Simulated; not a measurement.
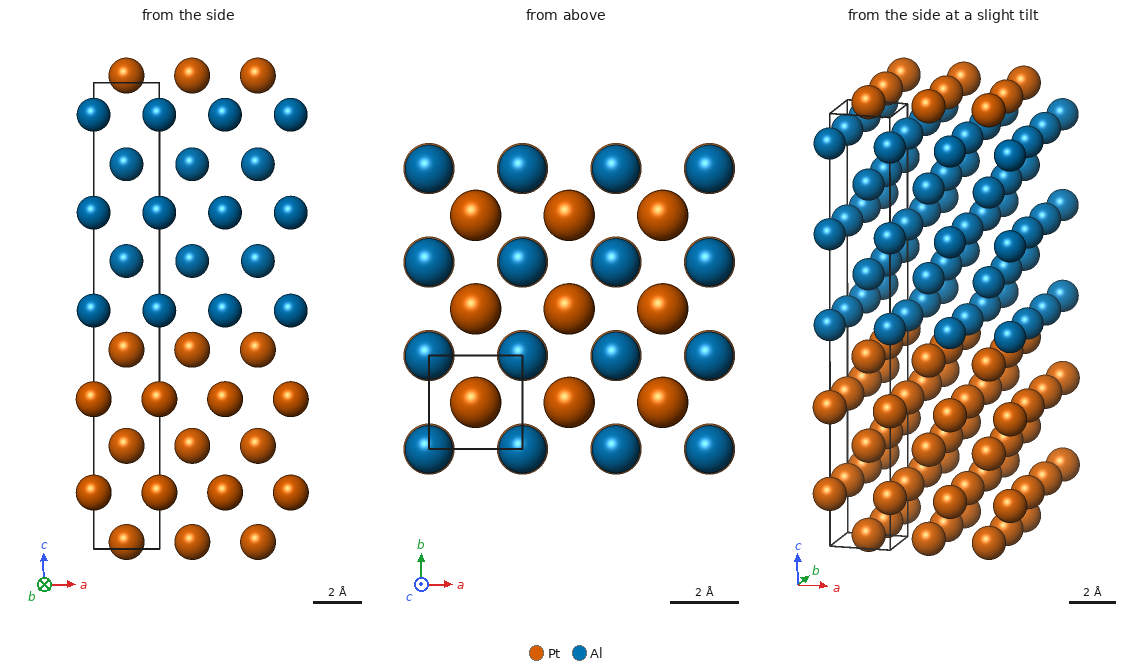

A spheres-only picture of a periodic stack of two materials, seen from the side, from above and from the side at a slight tilt; the box is the simulation cell in a reduced setting, and 3×3 cells are drawn in the plane (a layer on the cell's face shows at both ends).

**What are the two materials, and along which planes are they stacked?**

Pt (1 0 0) (Fm-3m, 5 atoms) and Al (1 0 0) (Fm-3m, 5 atoms).

**Give the in-plane cell and the period of the stack.**

The in-plane vectors are 2.77 and 2.77 Å long, those of Pt, to which Al is strained; the stack repeats after 19.7 Å.

The atoms and the stacking vector were relaxed with DFT PBEsol, scalar-relativistic, plane waves, PAW, the in-plane cell held. The two parents, named as they started, are listed structures, not always the stable forms, and thin layers can change their stacking on relaxation.

Cost: the PBEsol cell relaxation behind this (10 atoms in its input) took 1.8 min of wall time on one thread (processor not recorded). The program was a development build.
